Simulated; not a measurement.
# CO$_{2}$: 7 runs along one coordinate

System: CO$_{2}$ (6 atoms in the cell).
Method: Kohn-Sham DFT of a periodic cell, PBEsol, all-electron LAPW, scalar-relativistic, no spin polarisation.

The 7 runs differ only in the geometry, by an even scaling of the cell at fixed fractional positions. The structure derives from a Materials Project entry.

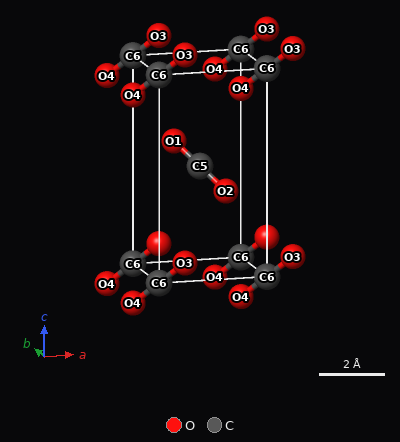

Figure 1. The structure of run 4 (ball-and-stick view of the cell of the calculation, seen slightly off an axis; atoms are numbered from 1 in the order of the input). An atom can appear more than once, as a periodic image.

**Input of run 4**
```yaml
crystal:
  lattice:
    - [2.63591123, -2.38737812, 0.0]
    - [2.63591123, 2.38737812, 0.0]
    - [0.0, 0.0, 6.58717491]
  atoms:
    - { symbol: O, position: [0.30650857, 0.69349143, 0.60815661] }
    - { symbol: O, position: [0.69349143, 0.30650857, 0.39184339] }
    - { symbol: O, position: [0.19349143, 0.80650857, 0.10815661] }
    - { symbol: O, position: [0.80650857, 0.19349143, 0.89184339] }
    - { symbol: C, position: [0.5, 0.5, 0.5] }
    - { symbol: C, position: [0.0, 0.0, 0.0] }
kpoints:
  mp_grid: { grid: [8, 8, 4] }
scf:
  occupations: { method: fermi_dirac, width: 0.05 }
hamiltonian:
  xc: pbesol
  pseudopotentials: { kind: all_electron, lapw: { basis_error: 0.001 } }
output:
  forces: true
  stress: true
  eigenvalues: true
```

Command:
```bash
dft run input.yaml --threads 4 --pin off --max-ram 12288MiB --backend cpu --events-out ev --progress --plain --runs-dir out
```

Run 6 differs from it as follows:
```diff
-    - [2.63591123, -2.38737812, 0.0]
-    - [2.63591123, 2.38737812, 0.0]
-    - [0.0, 0.0, 6.58717491]
+    - [2.6705982503, -2.4187945928, 0.0]
+    - [2.6705982503, 2.4187945928, 0.0]
+    - [0.0, 0.0, 6.6738582047]
```

**Results, with one run withheld**

| run | volume per atom (Å³) | free energy per atom, from the lowest run given (meV) | pressure (GPa) | gap on the mesh (eV) |
| --- | --- | --- | --- | --- |
| 1 | 12.988 | 27.22 | 9.95 | 6.82 |
| 2 | 13.265 | 12.92 | 6.68 | 6.72 |
| 3 | 13.541 | 4.01 | 3.70 | 6.63 |
| 4 | 13.818 | 0.00 | 0.99 | 6.55 |
| 5 | 14.094 | 0.44 | −1.47 | 6.47 |
| 6 | 14.370 | ? | ? | ? |
| 7 | 14.647 | 13.09 | −5.74 | 6.32 |

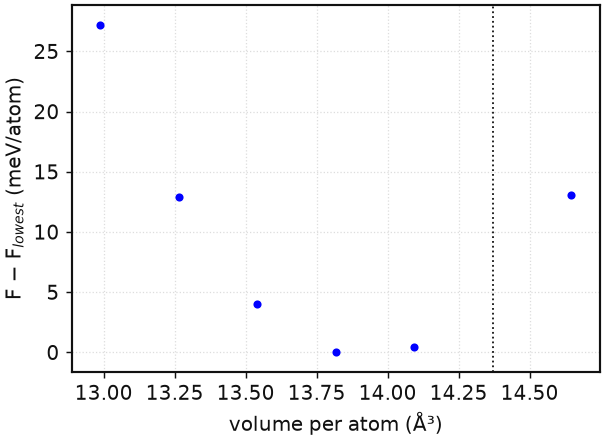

Figure 2. Free energy per atom of the runs given; the dotted line marks run 6.

Estimate the energy of run 6 from the others.

A cubic polynomial in V^(−2/3) (the Birch–Murnaghan form), fitted to the 6 runs given, misses them by at most 0.01 meV per atom. With x = V^(−2/3) − 0.17459 Å⁻², it reads F = 1.0392 + 1498.5 x + 4.081e+05 x² − 2.9598e+05 x³ (meV per atom). At run 6 it gives 4.91 meV per atom, and the run itself gives 4.93. The slope of the fit gives a pressure −dF/dV of −3.70 GPa there, and the run prints −3.70 GPa. The fit has its minimum at 13.927 Å³ per atom, where V d²F/dV² gives 125 GPa. Cell shape and fractional positions are held, so this is the stiffness under even scaling; the relaxed bulk modulus wasn't computed and can be far lower in a crystal of layers, chains or molecules like this one. The gap on the mesh goes, without turning, from 6.82 eV in run 1 to 6.32 eV in run 7; run 6 has 6.39 eV. These are gaps of this functional on this mesh, which can miss the band edges; they aren't the measured gap.

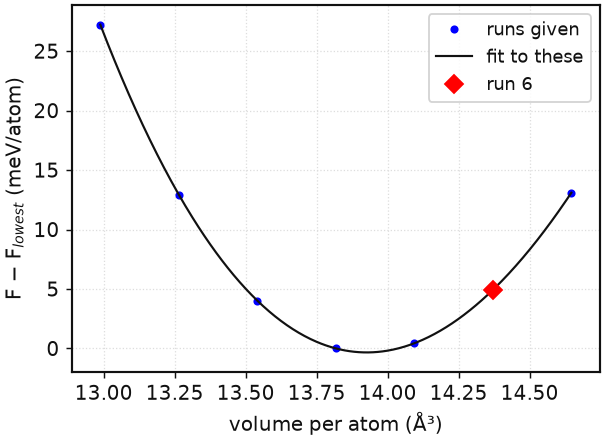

Figure 3. The fit and the withheld run.

**Output, shortened to warnings, some set-up lines, iterations and results (run 6)**
```
Basis set: ecut = 850.2764318174939 eV, 4889 PW (Γ), exchange–correlation at level 2
Symmetry: 8 space group operations
k-points: 63 of 256
Initial density: superposition of atomic densities (chi_scale 0.1, normalization cell, long waves kept (reshape's long-wave potential 0.03 eV rms))
[...]
SCF iter   1: F=—  HF=-10232.987075 eV  |F-HF|=—  |Δ(HF+E_count)|=         —  Δρ=1.10e-1  dr2=8.59e0  ethr=1.93e-2  ⟨swp⟩=2.0  Hψ=11232  notcnv=0
SCF iter   2: F=—  HF=-10230.398735 eV  |F-HF|=—  |Δ(HF+E_count)|=    2.59e0  Δρ=4.26e-2  dr2=8.68e-1  ethr=1.93e-2  ⟨swp⟩=3.0  Hψ=5403  notcnv=0
SCF iter   3: F=—  HF=-10230.131789 eV  |F-HF|=—  |Δ(HF+E_count)|=   2.67e-1  Δρ=2.13e-2  dr2=2.75e-1  ethr=1.97e-3  ⟨swp⟩=3.0  Hψ=4506  notcnv=0
SCF iter   4: F=—  HF=-10230.069646 eV  |F-HF|=—  |Δ(HF+E_count)|=         —  Δρ=6.00e-3  dr2=2.46e-2  ethr=5.76e-5  ⟨swp⟩=2.0  Hψ=7981  notcnv=0
SCF iter   5: F=—  HF=-10230.069550 eV  |F-HF|=—  |Δ(HF+E_count)|=   9.60e-5  Δρ=1.04e-3  dr2=7.90e-4  ethr=5.59e-5  ⟨swp⟩=3.0  Hψ=5166  notcnv=0
SCF iter   6: F=—  HF=-10230.070374 eV  |F-HF|=—  |Δ(HF+E_count)|=   8.24e-4  Δρ=1.18e-4  dr2=1.51e-5  ethr=1.80e-6  ⟨swp⟩=3.0  Hψ=4914  notcnv=0
SCF iter   7: F=—  HF=-10230.070404 eV  |F-HF|=—  |Δ(HF+E_count)|=   3.01e-5  Δρ=2.54e-5  dr2=4.59e-7  ethr=3.44e-8  ⟨swp⟩=3.0  Hψ=4673  notcnv=0
SCF iter   8: F=-10230.070405 eV  HF=-10230.070405 eV  |F-HF|=1.20e-8  |Δ(HF+E_count)|=   7.47e-7  Δρ=3.61e-6  dr2=1.00e-8  ethr=1.04e-9  ⟨swp⟩=3.0  Hψ=4914  notcnv=0
SCF 1 converged in 8 iterations: F = -10230.070405 eV  dr2 = 1.00e-8
SCF converged after 8 iterations
Free energy (F): -10230.070405 eV
Harris-Foulkes:  -10230.070405 eV  (|F-HF|=1.20e-8)
Internal energy: -10230.070405 eV  (E = F + TS)
E sigma→0 (E₀):  -10230.070405 eV
Fermi energy:    1.560005 eV
--- Per-component energies (eV) ---
  E_band       = -5383.211833
  E_kinetic    = 10199.792818
  E_xc         = -1179.335854
  E_electrostatic = -19250.527368  (all electrons and nuclei)
  E_smearing   = -0.000000  (= −TS)
  E_closure    = 0.000000  (closes the sum)
  E_atoms      = -10182.013048  (free atoms, spherical and without spin; not in F)
  Σ components = -10230.070405   (vs F -10230.070405, Δ=0.00e0)
  Basis errors (estimates in eV, not in F): energy 5.9e-4 per atom: plane waves 5.7e-4 (3.7e-4 summed), levels above the bands 4.7e-84, relativity 3.8e-8, radial functions 1.7e-5, core shells 0.0e0; eigenvalues (radial functions only) 4.7e-6; not estimated: angular momenta, meshes, grids; target …
--- Forces (eV/Å), atoms counted from 1 ---
  atom   1  O      0.00000000    -1.22142305    -0.95189621
  atom   2  O     -0.00000000     1.22142305     0.95189621
  atom   3  O     -0.00000000     1.22142305    -0.95189621
  atom   4  O      0.00000000    -1.22142305     0.95189621
  atom   5  C     -0.00000000    -0.00000000     0.00000000
  atom   6  C     -0.00000000    -0.00000000    -0.00000000
  max |Σ_I F_I| component: 6.94e-18 eV/Å
--- Stress (GPa, compression-positive) ---
        0.894627       0.000000       0.000000
        0.000000      -7.657418      -0.000000
        0.000000      -0.000000      -4.344399
  P = ⅓ Tr σ = -3.7024 GPa (-37.024 kbar)
```

Cost: 7 timed runs behind this (PBEsol single point; inputs of 6 atoms) needed 71 to 75 s of wall time each (median 72 s), on 4 threads of Arm Neoverse V1. The hosts were shared with other jobs. The program was a development build.
